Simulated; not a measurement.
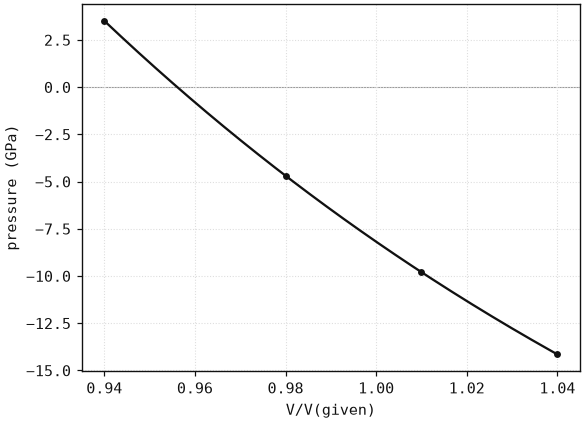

The picture above shows the pressure against V/V(given) for NbH₂, space group Fm-3m (No. 225).

Cell as given: a = 3.227 Å, b = 3.227 Å, c = 3.227 Å, α = 60.00°, β = 60.00°, γ = 60.00°; 3 atoms.

Method: periodic Kohn-Sham DFT of a crystal at fixed atoms, scaled to the stated factor times the given cell; pressure positive in compression. Level: LDA.

```csv
setting,value
method,all-electron PAW
relativity,scalar
k mesh,15×15×15
occupations,Fermi–Dirac
smearing width,0.03 eV
nucleus,Gaussian
```

V(given) is 7.92 Å³/atom.

Read off the course of the pressure.

Answer. It falls from 3.5 GPa at V/V(given) 0.94 to −14.2 GPa at 1.04, and changes sign near 0.96.

Run times: 4 timed runs behind this (inputs of 3 atoms) took 7.7 to 9.6 s of wall time each, on one thread of Arm Neoverse V1. The hosts were shared, so the times are rough. The program was a development build.
